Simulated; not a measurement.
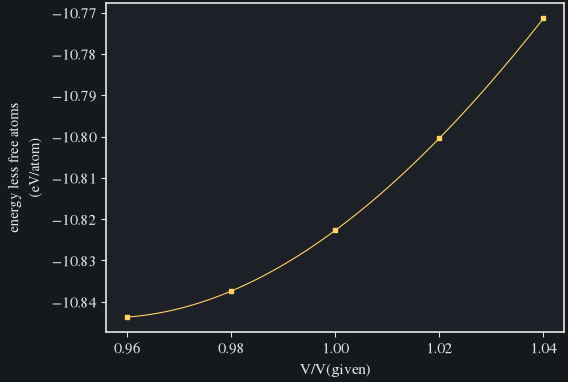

The figure shows the energy less free atoms against V/V(given) for HfTc, space group Pm-3m (No. 221).

Structure:
```yaml
crystal:
  lattice:
    - [3.24737, 0.00000, 0.00000]
    - [0.00000, 3.24737, 0.00000]
    - [0.00000, 0.00000, 3.24737]
  atoms:
    - { symbol: Hf, position: [0.00000, 0.00000, 0.00000] }
    - { symbol: Tc, position: [0.50000, 0.50000, 0.50000] }
```

How it was computed, with an electronic-structure code: periodic Kohn-Sham DFT of a crystal at fixed atoms, scaled to the stated factor times the given cell; pressure positive in compression, energy less spherical unpolarised free atoms. Level: LDA.

- method: all-electron LAPW
- relativity: scalar
- k mesh: 11×11×11
- occupations: Fermi–Dirac
- smearing width: 0.03 eV
- basis error target: 1 (meV/atom)
- nucleus: Gaussian

V(given) is 17.12 Å³/atom.

From this curve and the settings, what does the calculation give for the pressure at the same points?

The pressure falls from −0.8 GPa at V/V(given) 0.96 to −15.1 GPa at 1.04.

```json
{"V/V(given)": "0.96", "pressure (GPa)": "-0.8"}
{"V/V(given)": "0.98", "pressure (GPa)": "-5.0"}
{"V/V(given)": "1.00", "pressure (GPa)": "-8.7"}
{"V/V(given)": "1.02", "pressure (GPa)": "-12.1"}
{"V/V(given)": "1.04", "pressure (GPa)": "-15.1"}
```

Note: no spin-orbit coupling on heavy atoms; the volumes run don't bracket the minimum of the energy, so any equilibrium value is extrapolated.

Timing: 5 timed runs behind this (inputs of 2 atoms) needed 28 to 56 s of wall time each (median 40 s), on one thread (processor not recorded). Launch command: `dft run input.yaml --threads 1 --pin off --max-ram 2048MiB --backend cpu --events-out ev --progress --plain --runs-dir out`. The program was a development build.
